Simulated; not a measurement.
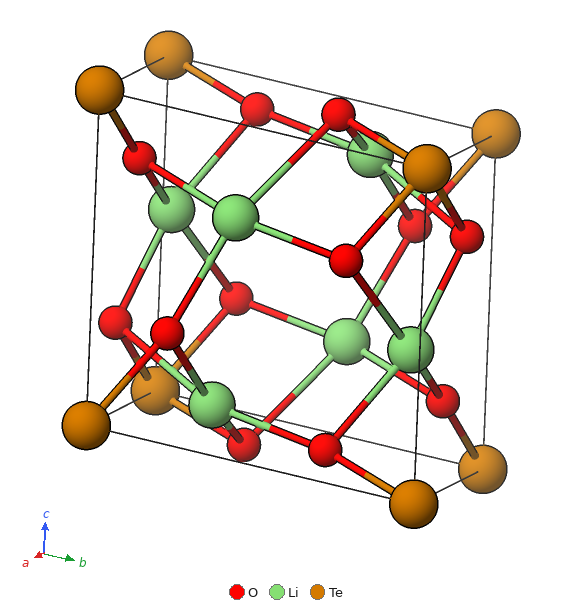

An orthographic ball-and-stick view of the structure, slightly off an axis. The parallelepiped is the simulation cell.

```
CELL_PARAMETERS angstrom
3.98941 2.30329 2.33874
-3.98941 2.30329 2.33874
0.00000 -4.60657 2.33874
ATOMIC_POSITIONS crystal
O 0.93660 0.22120 0.31980
O 0.31980 0.93660 0.22120
O 0.22120 0.31980 0.93660
O 0.06340 0.77880 0.68020
O 0.68020 0.06340 0.77880
O 0.77880 0.68020 0.06340
Li 0.59120 0.29410 0.08760
Li 0.08760 0.59120 0.29410
Li 0.29410 0.08760 0.59120
Li 0.40880 0.70590 0.91240
Li 0.91240 0.40880 0.70590
Li 0.70590 0.91240 0.40880
Te 0.00000 0.00000 0.00000
```

Theory: DFT, PAW plane waves, r2SCAN. Numerical settings: a cutoff energy of 500 eV, the zone sampled with 4×4×4 points, Fermi-Dirac smearing of 0.015 eV, no spin polarisation.

How charged are the atoms, by the Bader scheme?

Answer. Li +0.90 e; Te +3.38 e; O -1.46 e.

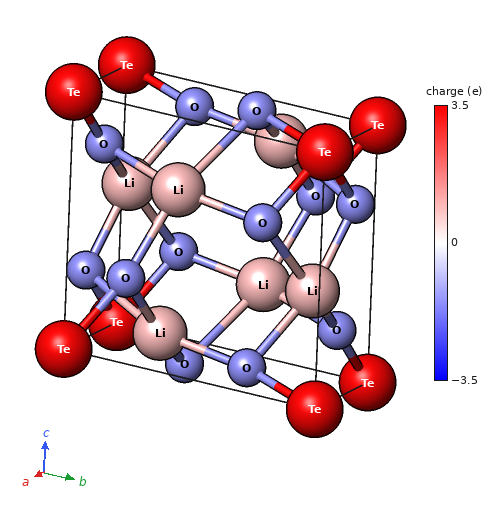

The atoms coloured by those charges.

Shown is a structure as deposited in the Crystallography Open Database, scaled to 102.2 % of the listed volume, as it stood before any relaxation. It was the input of a calculation with the program.

The run behind this (13 atoms in its input) took 2 min (wall time) on one thread of Intel Xeon 6975P-C (Granite Rapids), with a peak memory of 0.79 GiB. Launch command: `dft run input.yaml --threads 1 --pin off --max-ram 2560MiB --backend cpu --events-out ev --progress --plain --runs-dir out`. The host was shared, so the time is rough. The program was a development build.
